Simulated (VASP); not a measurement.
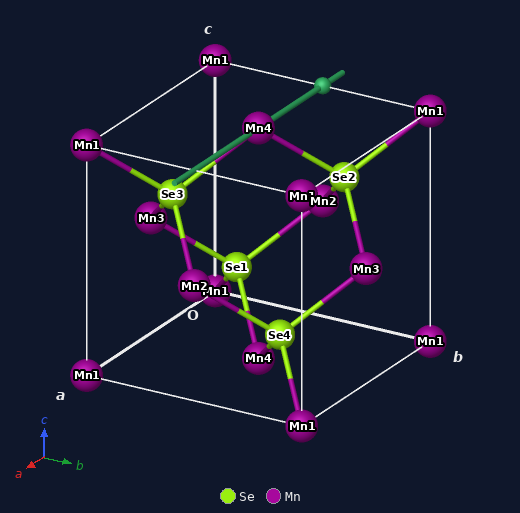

The coloured rod is the axis of a symmetry operation of the crystal, the small sphere its inversion point. Crystal: MnSe, an entry of the Crystallography Open Database, as set up for an electronic-structure calculation. The drawing is computed from the coordinates (standard cell, symmetry found to 0.002 Å).

a = 5.820 Å, b = 5.820 Å, c = 5.820 Å, α = 90.00°, β = 90.00°, γ = 90.00°.

| atom | x | y | z |
| --- | --- | --- | --- |
| Se1 | 0.2500 | 0.2500 | 0.2500 |
| Mn1 | 0.0000 | 0.0000 | 0.0000 |
| Se2 | 0.2500 | 0.7500 | 0.7500 |
| Mn2 | 0.0000 | 0.5000 | 0.5000 |
| Se3 | 0.7500 | 0.2500 | 0.7500 |
| Mn3 | 0.5000 | 0.0000 | 0.5000 |
| Se4 | 0.7500 | 0.7500 | 0.2500 |
| Mn4 | 0.5000 | 0.5000 | 0.0000 |

Take the operation x, y, z → −x, −z+3/2, y+1/2.

### What kind of operation is it, and where does it lie?

It is a −4 rotoinversion axis with its inversion point at (0, 1/2, 1), along [1 0 0].

### Onto which atom does it carry each atom (up to whole multiples of a, b and c)?

Se1 → Se3, Mn1 → Mn2, Se2 → Se4, Mn2 → Mn1, Se3 → Se2, Mn3 → Mn3, Se4 → Se1, Mn4 → Mn4.

### What is the crystal's space group?

No. 216, F-43m.

Run time: the PBE single point behind this (2 atoms in its input) needed 2.5 min of wall time on one MPI rank of AMD EPYC 7R43 (Zen 3). The command was `mpirun -np 1 vasp_std > vasp.out`. The host was shared, so the time is rough.
